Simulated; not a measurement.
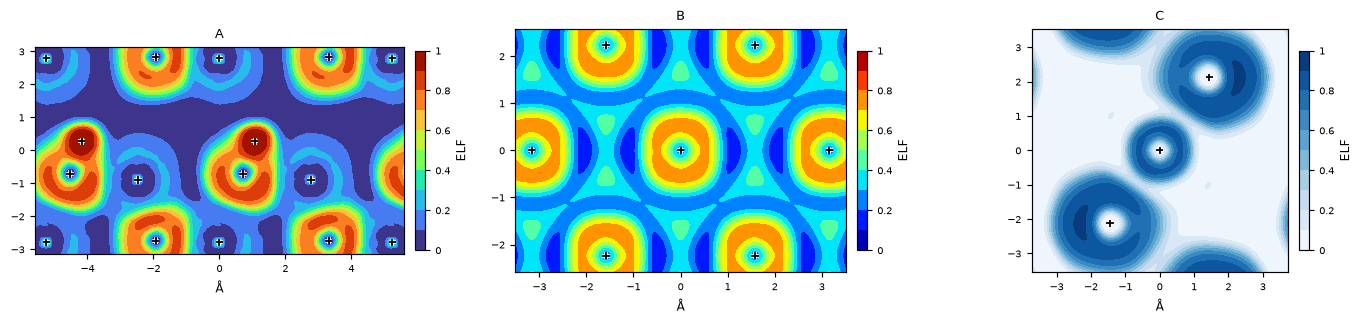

The electron localisation function of 3 systems, each on a plane through atoms (crosses mark nuclei in the plane).

Computed with an electronic-structure code, DFT PBE, scalar-relativistic, plane waves, PAW.

System 1: ZrS$_{2}$, the (110) plane of the conventional cell. Space group P-3m1; a cell that goes back to a database of computed crystals (as listed there, or changed since), not necessarily the ambient phase.

```xyz
3
Lattice="3.6852 0.0000 0.0000 -1.8426 3.1915 0.0000 0.0000 0.0000 6.7579" Properties=species:S:1:pos:R:3 pbc="T T T"
Zr    0.0000    0.0000    0.0000
S     1.8426    1.0638    5.3096
S     0.0000    2.1277    1.4484
```

System 2: Mo, the (11̄0) plane of the conventional cell. Space group Im-3m; computed without spin polarisation.

```cif
data_structure
_symmetry_space_group_name_H-M 'P 1'
_symmetry_Int_Tables_number 1
_cell_length_a 3.1604
_cell_length_b 3.1604
_cell_length_c 3.1604
_cell_angle_alpha 90.000
_cell_angle_beta 90.000
_cell_angle_gamma 90.000
_cell_volume 31.57
loop_
_atom_site_label
_atom_site_type_symbol
_atom_site_fract_x
_atom_site_fract_y
_atom_site_fract_z
_atom_site_occupancy
Mo1 Mo 0.00000 0.00000 0.00000 1
Mo2 Mo 0.50000 0.50000 0.50000 1
```

System 3: Ga$_{6}$HN$_{6}$ (cell charge +1, with a compensating background) (cell with a defect), the (001) plane of the calculation cell. 

```cif
data_structure
_symmetry_space_group_name_H-M 'P 1'
_symmetry_Int_Tables_number 1
_cell_length_a 5.2432
_cell_length_b 5.5744
_cell_length_c 5.5744
_cell_angle_alpha 120.000
_cell_angle_beta 90.000
_cell_angle_gamma 90.000
_cell_volume 141.10
loop_
_atom_site_label
_atom_site_type_symbol
_atom_site_fract_x
_atom_site_fract_y
_atom_site_fract_z
_atom_site_occupancy
Ga1 Ga 0.49679 0.66858 0.64296 1
Ga2 Ga 0.50584 0.32902 0.00045 1
Ga3 Ga 0.49675 0.02605 0.35794 1
Ga4 Ga 0.00966 0.34158 0.33520 1
Ga5 Ga 0.00966 0.00679 0.66564 1
Ga6 Ga 0.03615 0.66718 0.00039 1
N1 N 0.12987 0.67339 0.66540 1
N2 N 0.13764 0.33766 0.00041 1
N3 N 0.12986 0.00840 0.33542 1
N4 N 0.63473 0.34099 0.32951 1
N5 N 0.63473 0.01195 0.67138 1
N6 N 0.64259 0.70119 0.00040 1
H1 H 0.70938 0.87744 0.00053 1
```

> Match each panel to its system.

Panel A is system 3, Ga$_{6}$HN$_{6}$: the plane holds Ga, N and H. N–H (1.04 Å): the ELF climbs to about 1 towards the hydrogen, as it does in any bond to H; an ordinary covalent bond to hydrogen. Panel B is system 2, Mo: the plane holds Mo. Mo–Mo (2.74 Å): the ELF is about 0.30 at the midpoint (no localised pair shows between them). Panel C is system 1, ZrS$_{2}$: the plane holds Zr and S. Zr–S (2.57 Å): the ELF peaks at about 0.85 in the valence shell of S, 0.8 Å from its nucleus, and is about 0.40 at the midpoint.

Wall times: PBE cell relaxation (2 runs), 1.4 to 3.3 s each; PBE relaxation (13 atoms), 2.3 min. They ran on 4 threads of various Arm Neoverse and Intel Xeon processors. Launch command of the longest: `dft run input.yaml --threads 4 --pin off --max-ram 8192MiB --backend cpu --events-out ev --progress --plain --runs-dir out`. The times give a sense of scale, and aren't a controlled comparison. The hosts were shared, and the program was a development build.
